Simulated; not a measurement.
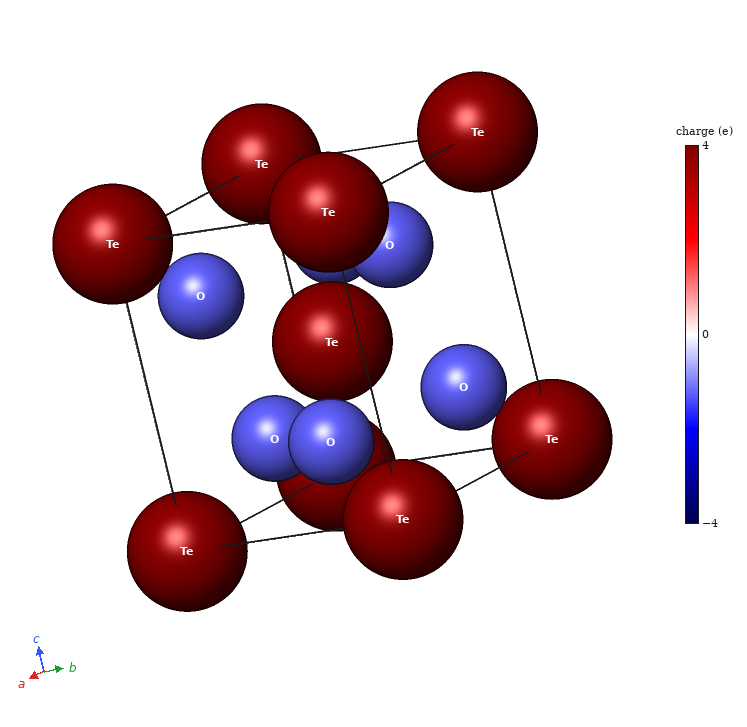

Crystal structure, spheres-only style, seen slightly off an axis. Lines trace the edges of the cell (the run's own, in a reduced setting). The atoms of this TeO$_{3}$ cell are coloured by their Bader charge.

Run with DFT, PAW plane waves, PBE and these settings: 420 eV cutoff, k-points about 0.23 Å⁻¹ apart, Fermi-Dirac smearing of 0.1 eV, no spin polarisation. The pressure of the cell is 42 GPa.

Interpret the colouring.

Answer. Most positive: Te; most negative: O. Charges: about Te +3.7 e; O -1.2 e.

The geometry is that of a structure as deposited in the Crystallography Open Database, scaled to 96.3 % of the listed volume, without relaxation. It was the input of a calculation with the program.

At this level of theory the cell isn't at rest (compressed, at 42 GPa and force components up to 1.6 eV/Å), so its distances can differ from those at equilibrium, the more so the softer the solid.

The run behind this (8 atoms in its input) needed 75 s of wall time on one thread (processor not recorded). The program was a development build.
